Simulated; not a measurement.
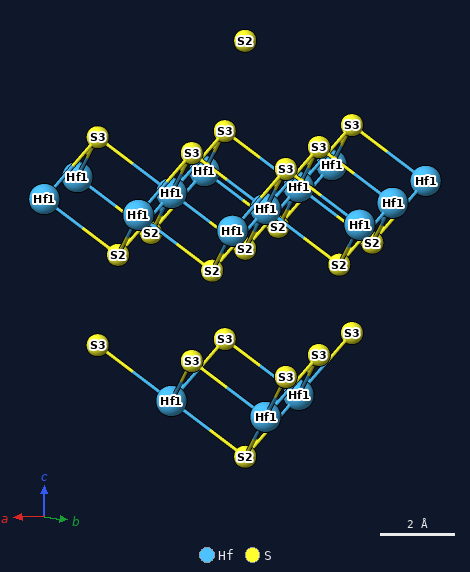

Starting structure of a crystal of HfS2 (set up in P-3m1). The picture is a ball-and-stick view of the atoms within 5.8 Å of the atom that moves most (axes of the cell of the calculation), seen from a free direction.

Case: relaxed at 2 GPa.

Computed with an electronic-structure code, DFT PBE+D3(BJ), scalar-relativistic, plane waves, PAW.

The input:
```yaml
crystal:
  lattice:
    - [3.6055882508, 0.0, 0.0]
    - [-1.8027941254, 3.1225310208, 0.0]
    - [0.0, 0.0, 5.7689921109]
  atoms:
    - { symbol: Hf, position: [0.0, 0.0, 0.0] }
    - { symbol: S, position: [0.6666666667, 0.3333333333, 0.747536012] }
    - { symbol: S, position: [0.3333333333, 0.6666666667, 0.252463988] }
basis:
  ecutwfc: 420
kpoints:
  mp_grid: { grid: [12, 12, 6] }
hamiltonian:
  xc: pbe
  dispersion: d3bj
scf:
  occupations: { method: fixed }
output:
  forces: true
  stress: true
  eigenvalues: true
relax:
  adjacent_minimum: "off"
  f_tol: 0.001
  max_steps: 60
  cell: { stress_tol: 0.02, p_target: 2.0 }
```

Launched with:
```bash
dft run input.yaml --threads 1 --pin off --max-ram 3072MiB --backend cpu --events-out ev --progress --plain --runs-dir out
```

Q: Where does the relaxation end?

A: The energy rises by 5.9 meV per atom in 4 accepted moves (6 points after the start). With the target pressure of 2 GPa, the enthalpy E + pV changes by −7.0 meV per atom. The largest force component goes from 0.00089 to 0.0003 eV/Å. Pressure: 0.00 GPa at the start and 2.00 GPa at the end. The line search rejected the trial step at point 1 of the run. The SCF was repeated once at an unchanged geometry on a basis and grid sized afresh for the cell, which shifted the energy by 0.1 meV per atom at most. The largest moves relative to the cell, 0.050 Å, are those of S2 and S3. S2 goes along −c. Hf stays in place. The drawn cell changes as follows: a = b 3.606 → 3.573 Å (−0.9 %), c 5.769 → 5.592 Å (−3.1 %); the volume changes by −4.8 %. Near-neighbour distances that change, for instance: Hf1–S2 2.541 → 2.529 Å. The space group stays P-3m1 (No. 164). The run took 50 s on 1 thread of Arm Neoverse V2, with other jobs on the host, peak memory 0.41 GiB.

Step by step:

| step | E − E(0), meV/atom | largest force component, eV/Å | pressure, GPa | volume, Å³/atom | note |
| --- | --- | --- | --- | --- | --- |
| 0 | 0.00 | 0.0009 | 0.00 | 21.650 |  |
| 1 | 30.81 | 0.3754 | 3.51 | 19.603 | rejected |
| 2 | 3.95 | 0.0172 | 1.66 | 20.797 |  |
| 3 | 6.26 | 0.0259 | 2.02 | 20.577 |  |
| 4 | 5.94 | 0.0303 | 2.17 | 20.601 |  |
| 5 | 5.78 | 0.0001 | 2.00 | 20.612 |  |
| 6 | 5.93 | 0.0003 | 2.00 | 20.612 | same geometry, new basis |

After the run, drawn alike:

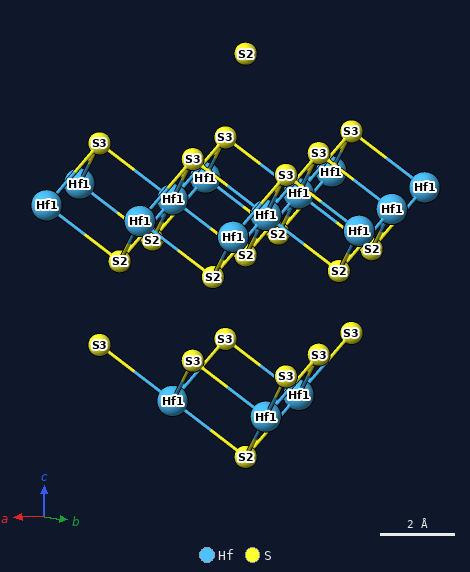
